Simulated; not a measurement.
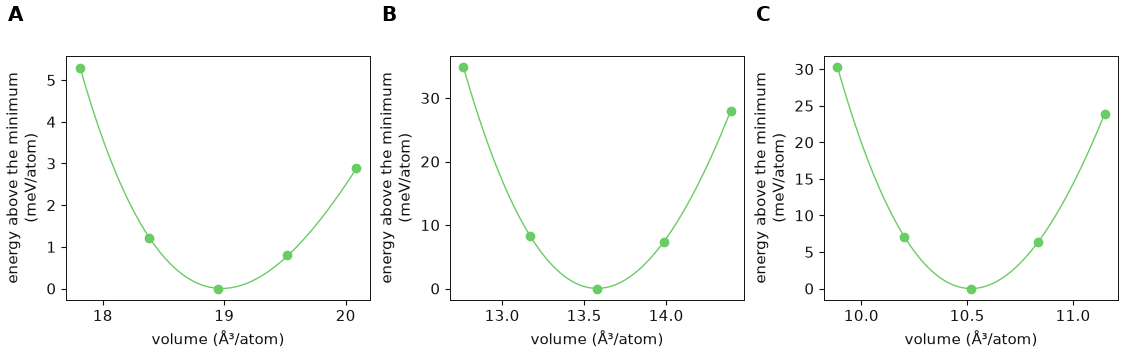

Each panel shows the energy above the minimum against volume for one of these solids: CoPtO₂, R-3m (No. 166); Si₂Mo, I4/mmm (No. 139); SnO, P4/nmm (No. 129).

Computed with an electronic-structure code: third-order Birch-Murnaghan fit to density functional energies at scaled volumes of the given relaxed cell, shape and atoms relaxed at each volume (as far as symmetry leaves them free); energies count from the fitted minimum; plane waves with PAW datasets, Γ-centred k mesh. Level: PBE, no spin polarisation.

Which panel belongs to which solid?

Answer. A is SnO (energy above the minimum from 0.0 meV/atom to 5.3 meV/atom, V0 18.98 Å³/atom, B0 18.3 GPa); B is Si₂Mo (energy above the minimum from 0.0 meV/atom to 34.9 meV/atom, V0 13.58 Å³/atom, B0 204 GPa); C is CoPtO₂ (energy above the minimum from 0.0 meV/atom to 30.3 meV/atom, V0 10.52 Å³/atom, B0 227 GPa).

For CoPtO₂, limits of the calculation: no spin polarisation, a magnetic state may lie lower.

For SnO, limits of the calculation: a crossing between the sampled k points may be missed; pressure derivative unusual.

Wall times with 3 to 4 atoms in the input, where recorded: PBE cell relaxation (3 runs), 15 s to 6.1 min each; PBE fixed-volume relaxation (12 runs), 40 s to 3.3 min each. They ran on one thread of various AMD EPYC and Intel Xeon processors. This isn't a like-for-like benchmark. The hosts were shared with other jobs. The program was a development build.
